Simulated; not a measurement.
The coordinates of a crystal:

```
Cd
1.0
     2.97887    0.00000    0.00000
    -1.48944    2.57978    0.00000
     0.00000    0.00000    5.61765
Cd
2
Direct
  0.33333 0.66667 0.25000
  0.66667 0.33333 0.75000
```

Say what kind of structure these coordinates give.

The element is cadmium. The atoms follow space group P6_3/mmc (No. 194); the Bravais lattice is primitive hexagonal. Among the common structure types it is hexagonal close-packed (Mg type). The cell holds two atoms.

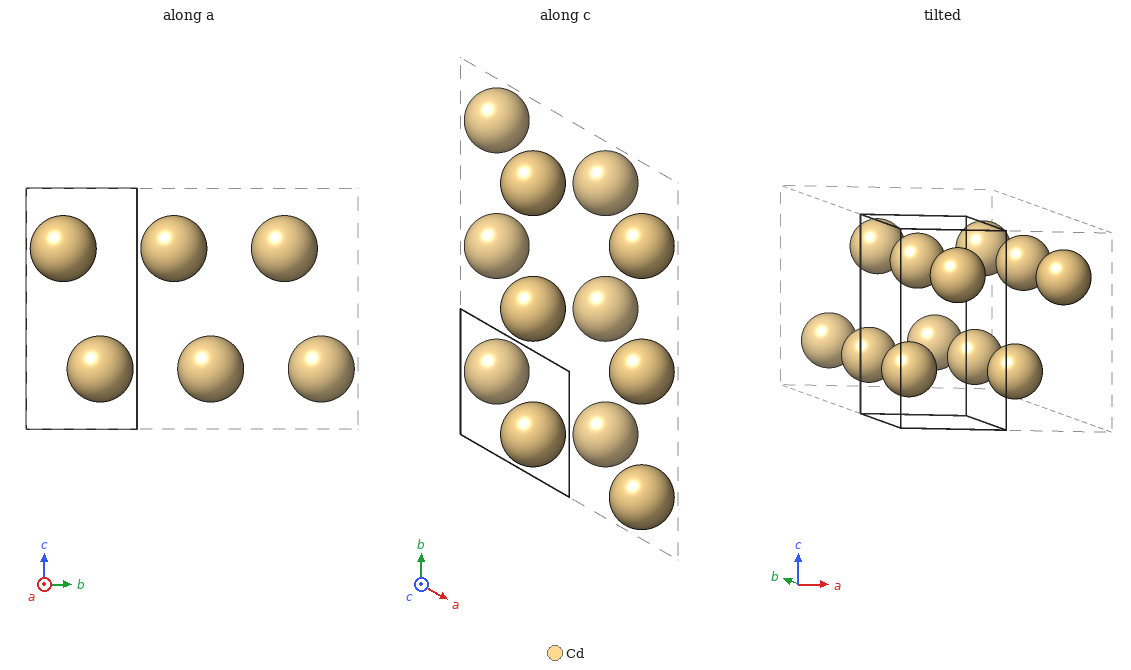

The figure gives a spheres-only picture of the atoms, viewed along the a axis, along the c axis and slightly off an axis. A block of 2×3×1 cells is shown, with one conventional unit cell in solid outline. Colours: cadmium orange.

The structure comes from a structure as deposited in the Crystallography Open Database. Earlier steps of the study may have refined or changed the cell and positions. It was run through an electronic-structure code as a DFT input.

At this level of theory the cell isn't at rest (compressed, at 4 GPa), so its distances can differ from those at equilibrium, the more so the softer the solid.

Cost: the PBE+U single point behind this (2 atoms in its input) needed 4.2 s (wall time) on one thread (processor not recorded). Command: `dft run input.yaml --threads 1 --pin off --max-ram 1331MiB --backend cpu --events-out ev --progress --plain --runs-dir out`. The program was a development build.
